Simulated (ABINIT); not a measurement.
## Geometry relaxation of I (part 4 of 4)

The same run, continued: I (I4/mmm, 1 atom in the cell); Kohn-Sham DFT of a periodic cell, LDA, HGH LDA, no spin polarisation (ABINIT 10.8.3); cutoff 489.81 eV, 8×8×8 k-mesh, fermi-dirac of 0.05 eV. The structure derives from a Materials Project entry.

Geometry of the input (Å; fractional positions):
```
-1.6175  1.6175  4.2648
1.6175  -1.6175  4.2648
1.6175  1.6175  -4.2648
I  0.0000  0.0000  0.0000
```

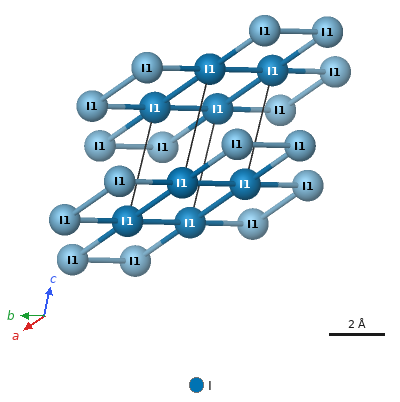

Fig. 1: The geometry at step 6 of the log (ball-and-stick view of the reduced cell, seen at an oblique angle; neighbours outside the cell are drawn fainter; atoms are numbered from 1 in the order of the input).

Output, continued:
```
--- !ResultsGS
iteration_state: {dtset: 1, itime: 10, icycle: 1, }
comment   : Summary of ground state results
lattice_vectors:
- [ -2.9933285,   2.9933285,   6.8245019, ]
- [  2.9933285,  -2.9933285,   6.8245019, ]
- [  2.9933285,   2.9933285,  -6.8245019, ]
lattice_lengths: [   8.03081,    8.03081,    8.03081, ]
lattice_angles: [136.232, 136.232,  63.622, ] # degrees, (23, 13, 12)
lattice_volume:   2.4459058E+02
convergence: {deltae: -2.842E-14, res2:  6.096E-14, residm:  4.847E-07, diffor: null, }
etotal    :  -1.15421250E+01
entropy   :   0.00000000E+00
fermie    :  -4.36794657E-02
cartesian_stress_tensor: # hartree/bohr^3
- [  1.00011451E-05,   0.00000000E+00,   0.00000000E+00, ]
- [  0.00000000E+00,   1.00011451E-05,   0.00000000E+00, ]
- [  0.00000000E+00,   0.00000000E+00,   1.07723473E-05, ]
pressure_GPa:  -3.0181E-01
xred      :
- [  0.0000E+00,   0.0000E+00,   0.0000E+00,  I]
cartesian_forces: # hartree/bohr
- [ -0.00000000E+00,  -0.00000000E+00,  -0.00000000E+00, ]
force_length_stats: {min:   0.00000000E+00, max:   0.00000000E+00, mean:   0.00000000E+00, }
...

 Integrated electronic density in atomic spheres:
 ------------------------------------------------
 Atom  Sphere_radius  Integrated_density
    1        2.00000          2.84859269

---OUTPUT-----------------------------------------------------------------------

 Cartesian coordinates (xcart) [bohr]
  0.00000000000000E+00  0.00000000000000E+00  0.00000000000000E+00
 Reduced coordinates (xred)
  0.00000000000000E+00  0.00000000000000E+00  0.00000000000000E+00
 Cartesian forces (fcart) [Ha/bohr]; max,rms= 0.00000E+00 0.00000E+00 (free atoms)
 -0.00000000000000E+00 -0.00000000000000E+00 -0.00000000000000E+00
 Gradient of E wrt nuclear positions in reduced coordinates (gred)
 -0.00000000000000E+00 -0.00000000000000E+00 -0.00000000000000E+00
 Scale of Primitive Cell (acell) [bohr]
  8.03080680823691E+00  8.03080680823691E+00  8.03080680823691E+00
 Real space primitive translations (rprimd) [bohr]
 -2.99332852445526E+00  2.99332852445526E+00  6.82450193644850E+00
  2.99332852445526E+00 -2.99332852445526E+00  6.82450193644850E+00
  2.99332852445526E+00  2.99332852445526E+00 -6.82450193644850E+00
 Unitary Cell Volume (ucvol) [Bohr^3]=  2.44590576761293E+02
 Angles (23,13,12)= [degrees]
  1.36231744653361E+02  1.36231744653361E+02  6.36222571681387E+01
 Lengths [Bohr]
  8.03080680823691E+00  8.03080680823691E+00  8.03080680823691E+00
 Stress tensor in cartesian coordinates (strten) [Ha/bohr^3]
  1.00011451338814E-05  0.00000000000000E+00  0.00000000000000E+00
  0.00000000000000E+00  1.00011451338753E-05  0.00000000000000E+00
  0.00000000000000E+00  0.00000000000000E+00  1.07723472921777E-05
 Total energy (etotal) [Ha]= -1.15421250043382E+01

 Difference of energy with previous step (new-old):
           Absolute (Ha)=-2.14711E-04
           Relative     =-1.86025E-05

--- Iteration: (11/50) Internal Cycle: (1/1)
--------------------------------------------------------------------------------

---SELF-CONSISTENT-FIELD CONVERGENCE--------------------------------------------

--- !BeginCycle
iteration_state: {dtset: 1, itime: 11, icycle: 1, }
solver: {iscf: 7, nstep: 80, nline: 4, wfoptalg: 0, }
tolerances: {tolvrs: 1.00E-12, }
...

     iter   Etot(hartree)      deltaE(h)  residm     vres2
 ETOT  1  -11.542124423307    -1.154E+01 3.562E-01 2.889E-01
 ETOT  2  -11.542148957722    -2.453E-05 7.722E-04 1.106E-02
 ETOT  3  -11.542149512559    -5.548E-07 4.107E-04 3.309E-04
 ETOT  4  -11.542149525119    -1.256E-08 9.184E-05 5.956E-06
 ETOT  5  -11.542149525304    -1.848E-10 1.217E-04 1.656E-07
 ETOT  6  -11.542149525312    -7.271E-12 3.436E-04 4.822E-10
 ETOT  7  -11.542149525312    -5.862E-14 4.458E-04 3.412E-12
 ETOT  8  -11.542149525311     1.990E-13 5.732E-02 1.397E-14

 At SCF step    8       vres2   =  1.40E-14 < tolvrs=  1.00E-12 =>converged.

 Cartesian components of stress tensor (hartree/bohr^3)
  sigma(1 1)= -1.67683660E-06  sigma(3 2)=  0.00000000E+00
  sigma(2 2)= -1.67683660E-06  sigma(3 1)=  0.00000000E+00
  sigma(3 3)= -1.52643678E-07  sigma(2 1)=  0.00000000E+00

--- !ResultsGS
iteration_state: {dtset: 1, itime: 11, icycle: 1, }
comment   : Summary of ground state results
lattice_vectors:
- [ -2.9865070,   2.9865070,   6.7252243, ]
- [  2.9865070,  -2.9865070,   6.7252243, ]
- [  2.9865070,   2.9865070,  -6.7252243, ]
lattice_lengths: [   7.94148,    7.94148,    7.94148, ]
lattice_angles: [135.820, 135.820,  64.259, ] # degrees, (23, 13, 12)
lattice_volume:   2.3993512E+02
convergence: {deltae:  1.990E-13, res2:  1.397E-14, residm:  5.732E-02, diffor: null, }
etotal    :  -1.15421495E+01
entropy   :   0.00000000E+00
fermie    :  -3.97337016E-02
cartesian_stress_tensor: # hartree/bohr^3
- [ -1.67683660E-06,   0.00000000E+00,   0.00000000E+00, ]
- [  0.00000000E+00,  -1.67683660E-06,   0.00000000E+00, ]
- [  0.00000000E+00,   0.00000000E+00,  -1.52643678E-07, ]
pressure_GPa:   3.4386E-02
xred      :
- [  0.0000E+00,   0.0000E+00,   0.0000E+00,  I]
cartesian_forces: # hartree/bohr
- [ -0.00000000E+00,  -0.00000000E+00,  -0.00000000E+00, ]
force_length_stats: {min:   0.00000000E+00, max:   0.00000000E+00, mean:   0.00000000E+00, }
...

 Integrated electronic density in atomic spheres:
 ------------------------------------------------
 Atom  Sphere_radius  Integrated_density
    1        2.00000          2.84703124

---OUTPUT-----------------------------------------------------------------------

 Cartesian coordinates (xcart) [bohr]
  0.00000000000000E+00  0.00000000000000E+00  0.00000000000000E+00
 Reduced coordinates (xred)
  0.00000000000000E+00  0.00000000000000E+00  0.00000000000000E+00
 Cartesian forces (fcart) [Ha/bohr]; max,rms= 0.00000E+00 0.00000E+00 (free atoms)
 -0.00000000000000E+00 -0.00000000000000E+00 -0.00000000000000E+00
 Gradient of E wrt nuclear positions in reduced coordinates (gred)
 -0.00000000000000E+00 -0.00000000000000E+00 -0.00000000000000E+00
 Scale of Primitive Cell (acell) [bohr]
  7.94147903837800E+00  7.94147903837800E+00  7.94147903837800E+00
 Real space primitive translations (rprimd) [bohr]
 -2.98650696435687E+00  2.98650696435687E+00  6.72522428032650E+00
  2.98650696435687E+00 -2.98650696435687E+00  6.72522428032650E+00
  2.98650696435687E+00  2.98650696435687E+00 -6.72522428032650E+00
 Unitary Cell Volume (ucvol) [Bohr^3]=  2.39935123141038E+02
 Angles (23,13,12)= [degrees]
  1.35819780036474E+02  1.35819780036474E+02  6.42590814653389E+01
 Lengths [Bohr]
  7.94147903837800E+00  7.94147903837800E+00  7.94147903837800E+00
 Stress tensor in cartesian coordinates (strten) [Ha/bohr^3]
 -1.67683660370378E-06  0.00000000000000E+00  0.00000000000000E+00
  0.00000000000000E+00 -1.67683660369771E-06  0.00000000000000E+00
  0.00000000000000E+00  0.00000000000000E+00 -1.52643677793149E-07
 Total energy (etotal) [Ha]= -1.15421495253114E+01

 Difference of energy with previous step (new-old):
           Absolute (Ha)=-2.45210E-05
           Relative     =-2.12447E-06

--- Iteration: (12/50) Internal Cycle: (1/1)
--------------------------------------------------------------------------------

---SELF-CONSISTENT-FIELD CONVERGENCE--------------------------------------------

--- !BeginCycle
iteration_state: {dtset: 1, itime: 12, icycle: 1, }
solver: {iscf: 7, nstep: 80, nline: 4, wfoptalg: 0, }
tolerances: {tolvrs: 1.00E-12, }
...

     iter   Etot(hartree)      deltaE(h)  residm     vres2
 ETOT  1  -11.542149568398    -1.154E+01 7.440E-04 1.684E-03
 ETOT  2  -11.542149654755    -8.636E-08 2.939E-03 1.509E-04
 ETOT  3  -11.542149661617    -6.862E-09 1.463E-03 1.567E-06
 ETOT  4  -11.542149661672    -5.527E-11 4.155E-04 1.752E-08
 ETOT  5  -11.542149661673    -7.194E-13 6.956E-04 1.076E-10
 ETOT  6  -11.542149661673    -2.665E-14 1.634E-03 4.060E-13

 At SCF step    6       vres2   =  4.06E-13 < tolvrs=  1.00E-12 =>converged.

 Cartesian components of stress tensor (hartree/bohr^3)
  sigma(1 1)= -3.01810303E-09  sigma(3 2)=  0.00000000E+00
  sigma(2 2)= -3.01810304E-09  sigma(3 1)=  0.00000000E+00
  sigma(3 3)= -9.32652441E-09  sigma(2 1)=  0.00000000E+00

--- !ResultsGS
iteration_state: {dtset: 1, itime: 12, icycle: 1, }
comment   : Summary of ground state results
lattice_vectors:
- [ -2.9874897,   2.9874897,   6.7264769, ]
- [  2.9874897,  -2.9874897,   6.7264769, ]
- [  2.9874897,   2.9874897,  -6.7264769, ]
lattice_lengths: [   7.94328,    7.94328,    7.94328, ]
lattice_angles: [135.815, 135.815,  64.266, ] # degrees, (23, 13, 12)
lattice_volume:   2.4013778E+02
convergence: {deltae: -2.665E-14, res2:  4.060E-13, residm:  1.634E-03, diffor: null, }
etotal    :  -1.15421497E+01
entropy   :   0.00000000E+00
fermie    :  -3.99828565E-02
cartesian_stress_tensor: # hartree/bohr^3
- [ -3.01810303E-09,   0.00000000E+00,   0.00000000E+00, ]
- [  0.00000000E+00,  -3.01810304E-09,   0.00000000E+00, ]
- [  0.00000000E+00,   0.00000000E+00,  -9.32652441E-09, ]
pressure_GPa:   1.5066E-04
xred      :
- [  0.0000E+00,   0.0000E+00,   0.0000E+00,  I]
cartesian_forces: # hartree/bohr
- [ -0.00000000E+00,  -0.00000000E+00,  -0.00000000E+00, ]
force_length_stats: {min:   0.00000000E+00, max:   0.00000000E+00, mean:   0.00000000E+00, }
...

 Integrated electronic density in atomic spheres:
 ------------------------------------------------
 Atom  Sphere_radius  Integrated_density
    1        2.00000          2.84898400

---OUTPUT-----------------------------------------------------------------------

 Cartesian coordinates (xcart) [bohr]
  0.00000000000000E+00  0.00000000000000E+00  0.00000000000000E+00
 Reduced coordinates (xred)
  0.00000000000000E+00  0.00000000000000E+00  0.00000000000000E+00
 Cartesian forces (fcart) [Ha/bohr]; max,rms= 0.00000E+00 0.00000E+00 (free atoms)
 -0.00000000000000E+00 -0.00000000000000E+00 -0.00000000000000E+00
 Gradient of E wrt nuclear positions in reduced coordinates (gred)
 -0.00000000000000E+00 -0.00000000000000E+00 -0.00000000000000E+00
 Scale of Primitive Cell (acell) [bohr]
  7.94327901193133E+00  7.94327901193133E+00  7.94327901193133E+00
 Real space primitive translations (rprimd) [bohr]
 -2.98748974463288E+00  2.98748974463288E+00  6.72647690197591E+00
  2.98748974463288E+00 -2.98748974463288E+00  6.72647690197591E+00
  2.98748974463288E+00  2.98748974463288E+00 -6.72647690197592E+00
 Unitary Cell Volume (ucvol) [Bohr^3]=  2.40137780769921E+02
 Angles (23,13,12)= [degrees]
  1.35815017806375E+02  1.35815017806375E+02  6.42664505641384E+01
 Lengths [Bohr]
  7.94327901193133E+00  7.94327901193133E+00  7.94327901193133E+00
 Stress tensor in cartesian coordinates (strten) [Ha/bohr^3]
 -3.01810303311723E-09  0.00000000000000E+00  0.00000000000000E+00
  0.00000000000000E+00 -3.01810303832140E-09  0.00000000000000E+00
  0.00000000000000E+00  0.00000000000000E+00 -9.32652441214266E-09
 Total energy (etotal) [Ha]= -1.15421496616729E+01

 Difference of energy with previous step (new-old):
           Absolute (Ha)=-1.36361E-07
           Relative     =-1.18142E-08

 At Broyd/MD step  12, gradients are converged :
  max grad (force/stress) = 9.3265E-07 < tolmxf= 2.0000E-05 ha/bohr (free atoms)

================================================================================

 ----iterations are completed or convergence reached----

 Mean square residual over all n,k,spin=   36.009E-07; max=  16.339E-04
 reduced coordinates (array xred) for    1 atoms
       0.000000000000      0.000000000000      0.000000000000
 rms dE/dt=  0.0000E+00; max dE/dt=  0.0000E+00; dE/dt below (all hartree)
    1       0.000000000000      0.000000000000      0.000000000000

 cartesian coordinates (angstrom) at end:
    1      0.00000000000000     0.00000000000000     0.00000000000000

 cartesian forces (hartree/bohr) at end:
    1     -0.00000000000000    -0.00000000000000    -0.00000000000000
 frms,max,avg= 0.0000000E+00 0.0000000E+00   0.000E+00  0.000E+00  0.000E+00 h/b

 cartesian forces (eV/Angstrom) at end:
    1     -0.00000000000000    -0.00000000000000    -0.00000000000000
 frms,max,avg= 0.0000000E+00 0.0000000E+00   0.000E+00  0.000E+00  0.000E+00 e/A
 length scales=  7.943279011931  7.943279011931  7.943279011931 bohr
              =  4.203402230107  4.203402230107  4.203402230107 angstroms
 Fermi (or HOMO) energy (hartree) =  -0.03998   Average Vxc (hartree)=  -0.32168
 Eigenvalues (hartree) for nkpt=  59  k points:
 kpt#   1, nband=  8, wtk=  0.00195, kpt=  0.0000  0.0000  0.0000 (reduced coord)
  -0.56824   -0.09451    0.00140    0.00140    0.13693    0.24374    0.27848    0.40931
      occupation numbers for kpt#   1
   2.00000    2.00000    0.00000    0.00000    0.00000    0.00000    0.00000    0.00000
 prteigrs : prtvol=0 or 1, do not print more k-points.

--- !EnergyTerms
iteration_state     : {dtset: 1, itime: 12, icycle: 1, }
comment             : Components of total free energy in Hartree
kinetic             :  3.32188309537579E+00
hartree             :  9.15349492342019E-01
xc                  : -2.23125313833311E+00
Ewald energy        : -1.11854546593213E+01
psp_core            :  1.58417487010859E+00
local_psp           : -3.67245536114658E+00
non_local_psp       : -2.74243870591754E-01
internal            : -1.15419995715663E+01
'-kT*entropy'       : -1.50090106566099E-04
total_energy        : -1.15421496616729E+01
total_energy_eV     : -3.14077892552699E+02
band_energy         : -1.70633321294433E+00
...

 Cartesian components of stress tensor (hartree/bohr^3)
  sigma(1 1)= -3.01810303E-09  sigma(3 2)=  0.00000000E+00
  sigma(2 2)= -3.01810304E-09  sigma(3 1)=  0.00000000E+00
  sigma(3 3)= -9.32652441E-09  sigma(2 1)=  0.00000000E+00

-Cartesian components of stress tensor (GPa)         [Pressure=  1.5066E-04 GPa]
- sigma(1 1)= -8.87956569E-05  sigma(3 2)=  0.00000000E+00
- sigma(2 2)= -8.87956570E-05  sigma(3 1)=  0.00000000E+00
- sigma(3 3)= -2.74395822E-04  sigma(2 1)=  0.00000000E+00

== END DATASET(S) ==============================================================
================================================================================

 -outvars: echo values of variables after computation  --------
            acell      7.9432790119E+00  7.9432790119E+00  7.9432790119E+00 Bohr
           etotal     -1.1542149662E+01
            fcart     -0.0000000000E+00 -0.0000000000E+00 -0.0000000000E+00
            rprim     -3.7610283362E-01  3.7610283362E-01  8.4681362594E-01
                       3.7610283362E-01 -3.7610283362E-01  8.4681362594E-01
                       3.7610283362E-01  3.7610283362E-01 -8.4681362594E-01
           strten     -3.0181030331E-09 -3.0181030383E-09 -9.3265244121E-09
                       0.0000000000E+00  0.0000000000E+00  0.0000000000E+00
 Calculation completed.
```

Trajectory as extended XYZ (Å, eV, eV/Å), 12 frames, from step=0 to step=11:
```
1
Lattice="-1.6175 1.6175 4.2648 1.6175 -1.6175 4.2648 1.6175 1.6175 -4.2648" Properties=species:S:1:pos:R:3:forces:R:3 step=0 energy=-314.01852
I     0.0000    0.0000    0.0000    0.0000   0.0000   0.0000
1
Lattice="-1.6135 1.6135 4.2599 1.6135 -1.6135 4.2599 1.6135 1.6135 -4.2599" Properties=species:S:1:pos:R:3:forces:R:3 step=1 energy=-314.02199
I     0.0000    0.0000    0.0000    0.0000   0.0000   0.0000
1
Lattice="-1.5747 1.5747 4.2065 1.5747 -1.5747 4.2065 1.5747 1.5747 -4.2065" Properties=species:S:1:pos:R:3:forces:R:3 step=2 energy=-314.03755
I     0.0000    0.0000    0.0000    0.0000   0.0000   0.0000
1
Lattice="-1.5785 1.5785 4.2060 1.5785 -1.5785 4.2060 1.5785 1.5785 -4.2060" Properties=species:S:1:pos:R:3:forces:R:3 step=3 energy=-314.03815
I     0.0000    0.0000    0.0000    0.0000   0.0000   0.0000
1
Lattice="-1.5823 1.5823 4.1926 1.5823 -1.5823 4.1926 1.5823 1.5823 -4.1926" Properties=species:S:1:pos:R:3:forces:R:3 step=4 energy=-314.03936
I     0.0000    0.0000    0.0000    0.0000   0.0000   0.0000
1
Lattice="-1.5921 1.5921 4.1118 1.5921 -1.5921 4.1118 1.5921 1.5921 -4.1118" Properties=species:S:1:pos:R:3:forces:R:3 step=5 energy=-314.04433
I     0.0000    0.0000    0.0000    0.0000   0.0000   0.0000
1
Lattice="-1.6050 1.6050 3.9015 1.6050 -1.6050 3.9015 1.6050 1.6050 -3.9015" Properties=species:S:1:pos:R:3:forces:R:3 step=6 energy=-314.05496
I     0.0000    0.0000    0.0000    0.0000   0.0000   0.0000
1
Lattice="-1.6148 1.6148 3.5169 1.6148 -1.6148 3.5169 1.6148 1.6148 -3.5169" Properties=species:S:1:pos:R:3:forces:R:3 step=7 energy=-314.06363
I     0.0000    0.0000    0.0000    0.0000   0.0000   0.0000
1
Lattice="-1.6013 1.6013 3.6387 1.6013 -1.6013 3.6387 1.6013 1.6013 -3.6387" Properties=species:S:1:pos:R:3:forces:R:3 step=8 energy=-314.07138
I     0.0000    0.0000    0.0000    0.0000   0.0000   0.0000
1
Lattice="-1.5840 1.5840 3.6114 1.5840 -1.5840 3.6114 1.5840 1.5840 -3.6114" Properties=species:S:1:pos:R:3:forces:R:3 step=9 energy=-314.07722
I     0.0000    0.0000    0.0000    0.0000   0.0000   0.0000
1
Lattice="-1.5804 1.5804 3.5588 1.5804 -1.5804 3.5588 1.5804 1.5804 -3.5588" Properties=species:S:1:pos:R:3:forces:R:3 step=10 energy=-314.07789
I     0.0000    0.0000    0.0000    0.0000   0.0000   0.0000
1
Lattice="-1.5809 1.5809 3.5595 1.5809 -1.5809 3.5595 1.5809 1.5809 -3.5595" Properties=species:S:1:pos:R:3:forces:R:3 step=11 energy=-314.07789
I     0.0000    0.0000    0.0000    0.0000   0.0000   0.0000
```

Summary:

```tsv
quantity	value
outcome	converged
space group (tolerance 0.01 Å)	I4/mmm (139)
electrons treated	7
free energy	−314.0779 eV
Fermi energy	−1.088 eV
gap on the k-point mesh	none (metallic)
pressure	0.00 GPa
final volume	35.58 Å³
largest force (length of the vector) at the end	under 0.001 eV/Å
final cell	a = 4.203 Å, b = 4.203 Å, c = 4.203 Å, α = 135.82°, β = 135.82°, γ = 64.27°
wall time	4.5 min
peak memory	0.08 GiB
```

Notes:

The cell holds an odd number of electrons but the run has no spin polarisation.

Hardware used: one thread of Arm Neoverse V1. The host was shared with other jobs.
